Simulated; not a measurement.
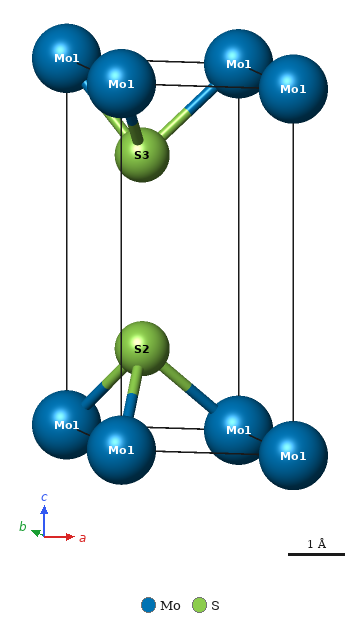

**Figure 1.** The input geometry of run 1 (ball-and-stick view of the cell of the calculation, seen slightly off an axis; atoms are numbered from 1 in the order of the input). Near neighbours in the crystal (not all of them lie inside the picture): Mo has 6 S at 2.40 Å; S has 3 Mo at 2.40 Å.

## Two runs on MoS2

System: MoS2 (3 atoms in the cell).
Method of run 1: DFT PBE+D3(BJ), scalar-relativistic, plane waves, PAW, no spin polarisation.

The structure derives from a Materials Project entry. Text and figures count atoms from 1; the logs count them from 0 in places.

## Input, run 1
```yaml
crystal:
  lattice:
    - [3.1494351579, 0.0, 0.0]
    - [-1.574717579, 2.7274908543, 0.0]
    - [0.0, 0.0, 6.6448340996]
  atoms:
    - { symbol: Mo, position: [0.0, 0.0, 0.0] }
    - { symbol: S, position: [0.3333333333, 0.6666666667, 0.2357940733] }
    - { symbol: S, position: [0.3333333333, 0.6666666667, 0.7642059267] }
basis:
  ecutwfc: 420
kpoints:
  mp_grid: { grid: [12, 12, 6] }
hamiltonian:
  xc: pbe
  dispersion: d3bj
scf:
  occupations: { method: gaussian, width: 0.05 }
output:
  forces: true
  stress: true
  eigenvalues: true
```

Launched with:
```bash
dft run input.yaml --threads 1 --pin off --max-ram 2048MiB --backend cpu --events-out ev --progress --plain --runs-dir out
```

Hardware: 1 thread of AMD EPYC (Zen 3), 32 GiB of memory available, shared host.

## Output, shortened to warnings, some set-up lines, iterations and results (run 1)
```
Basis set: ecut = 420 eV, 1115 PW (Γ), exchange–correlation on 48×48×90 points (8 copies of the dense FFT grid, shifted against one another)
Symmetry: 12 space group operations
k-points: 76 of 864 (time reversal used)
Initial density: superposition of atomic densities (neutral atoms: chi_scale 0, normalization atom), corrected by the library's trained network
[...]
SCF iter   1: F=—  HF=-6763.946764 eV  |F-HF|=—  |Δ(HF+E_count)|=         —  Δρ=5.40e-3  dr2=7.53e-3  ethr=1.77e-3  ⟨swp⟩=6.0  Hψ=7171  notcnv=0
SCF iter   2: F=—  HF=-6763.953567 eV  |F-HF|=—  |Δ(HF+E_count)|=   6.80e-3  Δρ=4.22e-3  dr2=1.99e-2  ethr=2.90e-5  ⟨swp⟩=2.2  Hψ=2895  notcnv=0
SCF iter   3: F=—  HF=-6763.952657 eV  |F-HF|=—  |Δ(HF+E_count)|=   9.10e-4  Δρ=2.75e-3  dr2=6.17e-3  ethr=2.90e-5  ⟨swp⟩=2.0  Hψ=2126  notcnv=0
SCF iter   4: F=—  HF=-6763.953255 eV  |F-HF|=—  |Δ(HF+E_count)|=   5.98e-4  Δρ=9.88e-4  dr2=6.46e-4  ethr=2.37e-5  ⟨swp⟩=1.1  Hψ=1297  notcnv=0
SCF iter   5: F=—  HF=-6763.953441 eV  |F-HF|=—  |Δ(HF+E_count)|=   1.86e-4  Δρ=1.98e-4  dr2=1.60e-5  ethr=2.49e-6  ⟨swp⟩=2.1  Hψ=1608  notcnv=0
SCF iter   6: F=—  HF=-6763.953442 eV  |F-HF|=—  |Δ(HF+E_count)|=   1.13e-6  Δρ=2.96e-5  dr2=4.14e-7  ethr=6.17e-8  ⟨swp⟩=2.1  Hψ=1920  notcnv=0
SCF iter   7: F=-6763.953443 eV  HF=-6763.953443 eV  |F-HF|=2.26e-8  |Δ(HF+E_count)|=   5.08e-7  Δρ=4.15e-6  dr2=3.53e-9  ethr=3.85e-10  ⟨swp⟩=6.9  Hψ=6523  notcnv=0
SCF 1 converged in 7 iterations: F = -6763.953443 eV  dr2 = 3.53e-9
SCF converged after 7 iterations
Free energy (F): -6763.953443 eV
Harris-Foulkes:  -6763.953443 eV  (|F-HF|=2.26e-8)
Internal energy: -6763.953443 eV  (E = F + TS)
E sigma→0 (E₀):  -6763.953443 eV
Fermi energy:    10.286832 eV
--- Per-component energies (eV) ---
  E_band       = -181.674385
  E_kinetic    = 656.903713
  E_local      = -2312.916958  (includes V_loc(G=0)·N_el)
  E_nonlocal   = 199.243367
  E_hartree    = 916.965158
  E_xc         = -378.835997
  E_vxc        = -405.431263  (∫ρ·V_xc dr)
  E_paw        = -4401.582924  (= ΣΔE_a)
  E_vpaw       = -153.403080  (= ΣTr[D̂ρ^β])
  E_aug_tail   = 0.000039  (compensation charges beyond the density's cutoff)
  E_ewald      = -1442.536295
  E_disp       = -1.193545  (pairwise vdW)
  E_smearing   = -0.000000  (= −TS)
  E_closure    = -0.000000  (closes the sum)
  Σ components = -6763.953443   (vs F -6763.953443, Δ=0.00e0)
--- Forces (eV/Å), atoms counted from 1 ---
  atom   1  Mo     0.00000000     0.00000000     0.00000000
  atom   2  S      0.00000000    -0.00000000    -0.00165541
  atom   3  S      0.00000000     0.00000000     0.00165541
  max |Σ_I F_I| component: 9.25e-17 eV/Å
--- Stress (GPa, compression-positive) ---
        0.004304       0.000000       0.000000
        0.000000       0.004304       0.000000
        0.000000       0.000000       0.003221
  P = ⅓ Tr σ = 0.0039 GPa (0.039 kbar)
```

The input of run 2 differs as follows (lines with − go, lines with + come):
```diff
-  mp_grid: { grid: [12, 12, 6] }
+  mp_grid: { grid: [12, 12, 4] }
+  write_density: true
+  write_potential: true
+  elf: true
+  volumetric_format: npy
```

Predict how the results change.

The free energy of run 2 is 0.01 meV per atom higher, which measures how much it depends on this numerical setting. The number of SCF iterations is the same. The irreducible k-points go from 76 to 57.

## Output, shortened to warnings, some set-up lines, iterations and results (run 2)
```
Basis set: ecut = 420 eV, 1115 PW (Γ), exchange–correlation on 48×48×90 points (8 copies of the dense FFT grid, shifted against one another)
Symmetry: 12 space group operations
k-points: 57 of 576 (time reversal used)
Initial density: superposition of atomic densities (neutral atoms: chi_scale 0, normalization atom), corrected by the library's trained network
[...]
SCF iter   1: F=—  HF=-6763.946769 eV  |F-HF|=—  |Δ(HF+E_count)|=         —  Δρ=5.40e-3  dr2=7.51e-3  ethr=1.77e-3  ⟨swp⟩=6.0  Hψ=5343  notcnv=0
SCF iter   2: F=—  HF=-6763.953508 eV  |F-HF|=—  |Δ(HF+E_count)|=   6.74e-3  Δρ=4.21e-3  dr2=1.97e-2  ethr=2.89e-5  ⟨swp⟩=2.2  Hψ=2169  notcnv=0
SCF iter   3: F=—  HF=-6763.952642 eV  |F-HF|=—  |Δ(HF+E_count)|=   8.66e-4  Δρ=2.75e-3  dr2=6.22e-3  ethr=2.89e-5  ⟨swp⟩=2.0  Hψ=1587  notcnv=0
SCF iter   4: F=—  HF=-6763.953227 eV  |F-HF|=—  |Δ(HF+E_count)|=   5.85e-4  Δρ=9.99e-4  dr2=6.65e-4  ethr=2.39e-5  ⟨swp⟩=1.1  Hψ=973  notcnv=0
SCF iter   5: F=—  HF=-6763.953415 eV  |F-HF|=—  |Δ(HF+E_count)|=   1.89e-4  Δρ=2.03e-4  dr2=1.70e-5  ethr=2.56e-6  ⟨swp⟩=2.1  Hψ=1204  notcnv=0
SCF iter   6: F=—  HF=-6763.953418 eV  |F-HF|=—  |Δ(HF+E_count)|=   2.98e-6  Δρ=3.05e-5  dr2=4.73e-7  ethr=6.53e-8  ⟨swp⟩=2.1  Hψ=1427  notcnv=0
SCF iter   7: F=-6763.953419 eV  HF=-6763.953419 eV  |F-HF|=2.55e-8  |Δ(HF+E_count)|=   5.18e-7  Δρ=4.48e-6  dr2=4.15e-9  ethr=3.85e-10  ⟨swp⟩=11.7  Hψ=7675  notcnv=0
SCF 1 converged in 7 iterations: F = -6763.953419 eV  dr2 = 4.15e-9
SCF converged after 7 iterations
Free energy (F): -6763.953419 eV
Harris-Foulkes:  -6763.953419 eV  (|F-HF|=2.55e-8)
Internal energy: -6763.953419 eV  (E = F + TS)
E sigma→0 (E₀):  -6763.953419 eV
Fermi energy:    10.286842 eV
--- Per-component energies (eV) ---
  E_band       = -181.674091
  E_kinetic    = 656.903965
  E_local      = -2312.917049  (includes V_loc(G=0)·N_el)
  E_nonlocal   = 199.243301
  E_hartree    = 916.965151
  E_xc         = -378.836087
  E_vxc        = -405.431375  (∫ρ·V_xc dr)
  E_paw        = -4401.582900  (= ΣΔE_a)
  E_vpaw       = -153.403042  (= ΣTr[D̂ρ^β])
  E_aug_tail   = 0.000039  (compensation charges beyond the density's cutoff)
  E_ewald      = -1442.536295
  E_disp       = -1.193545  (pairwise vdW)
  E_smearing   = -0.000000  (= −TS)
  E_closure    = 0.000000  (closes the sum)
  Σ components = -6763.953419   (vs F -6763.953419, Δ=0.00e0)
--- Forces (eV/Å), atoms counted from 1 ---
  atom   1  Mo    -0.00000000     0.00000000     0.00000000
  atom   2  S      0.00000000     0.00000000    -0.00169676
  atom   3  S      0.00000000     0.00000000     0.00169676
  max |Σ_I F_I| component: 7.63e-17 eV/Å
--- Stress (GPa, compression-positive) ---
        0.004134       0.000000       0.000000
        0.000000       0.004134       0.000000
        0.000000       0.000000       0.004979
  P = ⅓ Tr σ = 0.0044 GPa (0.044 kbar)
```

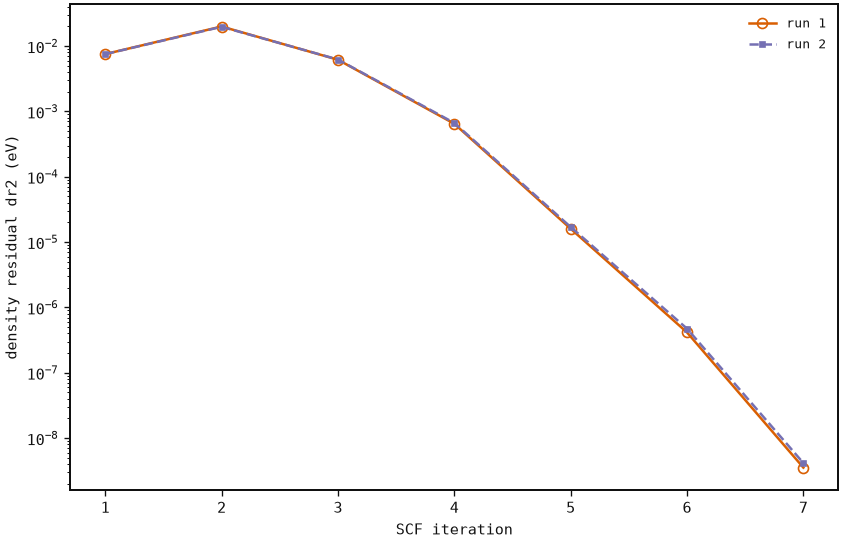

**Figure 2.** Convergence of the two runs: density residual dr2 against the SCF iteration. Run 1 takes 7 iterations in all, and run 2 takes 7.

## The two runs side by side

| quantity | run 1 | run 2 |
| --- | --- | --- |
| outcome | converged | converged |
| free energy per atom (eV) | −2254.6511 | −2254.6511 |
| gap on the mesh (eV) | 1.20 | 1.20 |
| pressure (GPa) | 0.00 | 0.00 |
| largest force (eV/Å) | 0.002 | 0.002 |
| SCF iterations | 7 | 7 |
| irreducible k-points | 76 | 57 |
| plane waves at Γ | 1115 | 1115 |
| wall time (shared host) | 6.9 s | 6 s |
